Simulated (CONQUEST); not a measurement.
**ZrAs$_{2}$: 7 runs along one coordinate**

System: ZrAs$_{2}$ (Pnma, 12 atoms in the cell).
Method: Kohn-Sham DFT of a periodic cell, PBE, PseudoDojo NC PBE, no spin polarisation (CONQUEST 1.3).

The 7 runs differ only in the geometry, by an even scaling of the cell at fixed fractional positions. The structure derives from an entry of the Crystallography Open Database.

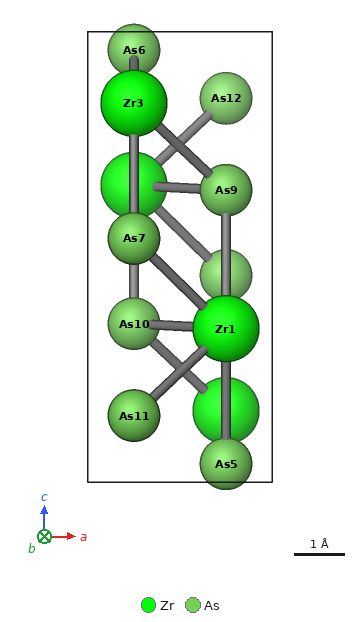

Figure 1. The structure of run 4 (ball-and-stick view of the cell of the calculation, along the b axis; atoms are numbered from 1 in the order of the input).

**Input of run 4**
```
IO.Title ZrAs2
IO.Coordinates coords.dat
IO.FractionalAtomicCoords T
IO.Iprint 2
IO.Iprint_init 1
General.NumberOfSpecies 2
General.PseudopotentialType hamann
AtomMove.TypeOfRun static
AtomMove.FullStress T
Grid.PointsAlongX 36
Grid.PointsAlongY 64
Grid.PointsAlongZ 96
DM.SolutionMethod diagon
Diag.MPMesh T
Diag.GammaCentred T
Diag.MPMeshX 7
Diag.MPMeshY 4
Diag.MPMeshZ 3
Diag.kT 0.00183747
minE.SCTolerance 1e-6
SC.MaxIters 100
IO.AtomChargeOutput T
%block ChemicalSpeciesLabel
1 91.220 Zr
2 74.920 As
%endblock
```

Command:
```bash
OMP_NUM_THREADS=1 Conquest
```

Lattice vectors (Å) and fractional positions of run 4:
```
   3.689000    0.000000    0.000000
   0.000000    6.801000    0.000000
   0.000000    0.000000    9.027000
Zr  0.750000  0.275000  0.341000
Zr  0.250000  0.725000  0.659000
Zr  0.250000  0.225000  0.841000
Zr  0.750000  0.775000  0.159000
As  0.750000  0.378000  0.041000
As  0.250000  0.622000  0.959000
As  0.250000  0.122000  0.541000
As  0.750000  0.878000  0.459000
As  0.750000  0.419000  0.648000
As  0.250000  0.581000  0.352000
As  0.250000  0.081000  0.148000
As  0.750000  0.919000  0.852000
```

Run 3 has the same physical settings and fractional positions; its lattice vectors (Å) are:
```
   3.664241    0.000000    0.000000
   0.000000    6.755354    0.000000
   0.000000    0.000000    8.966414
```

**Results, with one run withheld**

| run | volume per atom (Å³) | free energy per atom, from the lowest run given (meV) | pressure (GPa) |
| --- | --- | --- | --- |
| 1 | 17.741 | 78.02 | 14.06 |
| 2 | 18.118 | 48.99 | 10.66 |
| 3 | 18.496 | ? | ? |
| 4 | 18.873 | 12.29 | 5.16 |
| 5 | 19.251 | 3.33 | 2.53 |
| 6 | 19.628 | 0.00 | 0.32 |
| 7 | 20.006 | 1.71 | −1.79 |

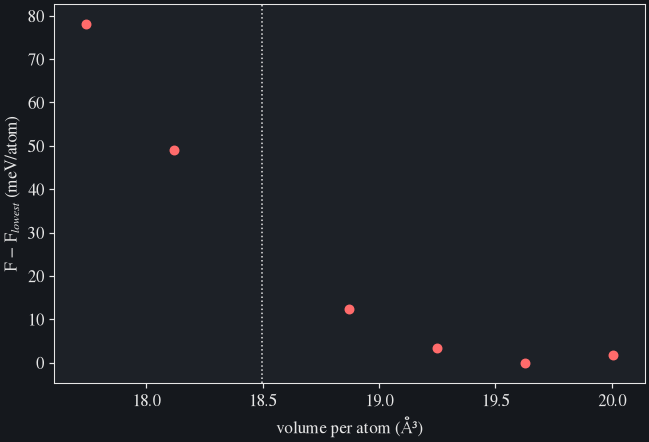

Figure 2. Free energy per atom of the runs given; the dotted line marks run 3.

What should run 3 give?

A cubic polynomial in V^(−2/3) (the Birch–Murnaghan form), fitted to the 6 runs given, misses them by at most 0.02 meV per atom. With x = V^(−2/3) − 0.14090 Å⁻², it reads F = 11.214 + 6034.9 x + 8.0532e+05 x² − 6.1563e+05 x³ (meV per atom). At run 3 it gives 27.26 meV per atom, and the run itself gives 27.46. The slope of the fit gives a pressure −dF/dV of 7.75 GPa there, and the run prints 7.69 GPa. The two needn't agree exactly: the fit is approximate, and the printed stress carries an error of its own. The fit has its minimum at 19.684 Å³ per atom, where V d²F/dV² gives 111 GPa. Cell shape and fractional positions are held, so this is the stiffness under even scaling; the relaxed bulk modulus wasn't computed.

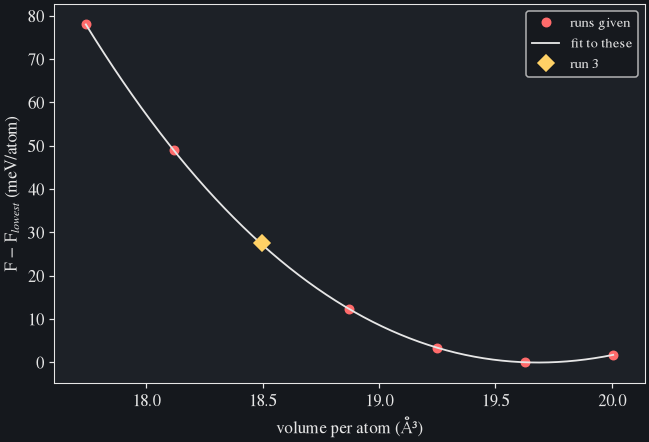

Figure 3. The fit and the withheld run.

**Some lines of the output (run 3)**
```
[...]
          DFT Total Energy                 :     -1051.230588107870517 Ha
          Free Energy (E-TS)               :     -1051.240180364640537 Ha
          DFT Total Energy                 :     -1051.239263854393812 Ha
          Free Energy (E-TS)               :     -1051.240159940317426 Ha
          DFT Total Energy                 :     -1051.239294311488266 Ha
          Free Energy (E-TS)               :     -1051.240146195750185 Ha
          DFT Total Energy                 :     -1051.239338235702235 Ha
          Free Energy (E-TS)               :     -1051.240143728891553 Ha
          DFT Total Energy                 :     -1051.239342625646259 Ha
          Free Energy (E-TS)               :     -1051.240143353925532 Ha
          DFT Total Energy                 :     -1051.239343108415596 Ha
      | Free Energy as E-TS      =     -1051.240143353925532 Ha
      |* DFT total energy        =     -1051.239343108415596 Ha
    force: Average pressure:      7.69147047 GPa
```

Notes: With a small basis of atomic orbitals these values can differ much from converged plane-wave results.

Run times: 7 timed runs behind this (PBE equation of state) took 2.9 to 3.1 min of wall time each (median 2.9 min), on one thread of AMD EPYC 9B14 (Zen 4). The hosts were shared, so the times are rough.
